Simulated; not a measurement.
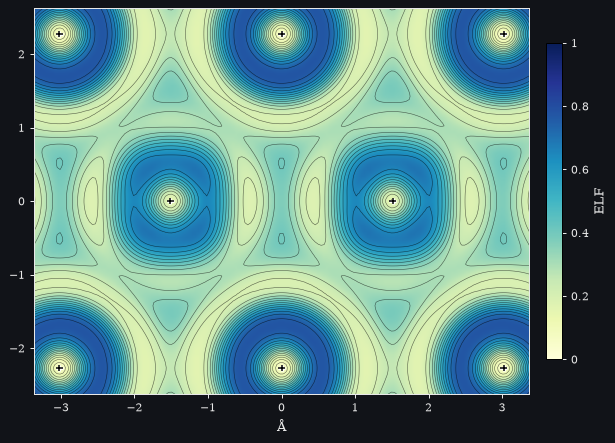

The ELF on a plane through atoms (crosses mark nuclei in the plane).

These are results of an electronic-structure code, DFT, PBEsol, PAW with the program's default frozen-core files, scalar-relativistic, not measurements.

Candidates:
A. NbRu, a = 3.02 Å, b = 3.02 Å, c = 3.40 Å, α = 90.00°, β = 90.00°, γ = 90.00°. Space group P4/mmm; computed without spin polarisation.
B. KI, a = 7.14 Å, b = 7.14 Å, c = 7.14 Å, α = 90.00°, β = 90.00°, γ = 90.00°. Space group Fm-3m.
C. Ta, a = 3.27 Å, b = 3.27 Å, c = 3.30 Å, α = 90.00°, β = 90.00°, γ = 90.00°. Space group I4/mmm; changed on purpose from its base cell (equal xx and yy strain of -1 %, PAW files); computed without spin polarisation.

Which candidate gave the map?

Candidate A: NbRu on the (011) plane of the conventional cell, which holds Nb and Ru. Nb–Ru (2.73 Å): the ELF is about 0.30 at the midpoint (no localised pair shows between them). Ru–Ru (3.02 Å): the ELF is about 0.35 at the midpoint.

Cost: 3 timed runs behind this needed 5.5 to 7 s of wall time each, on one thread of Arm Neoverse V1. Launch command: `dft run input.yaml --threads 1 --pin off --max-ram 3072MiB --backend cpu --events-out ev --progress --plain --runs-dir out`. The hosts were shared with other jobs. The program was a development build.
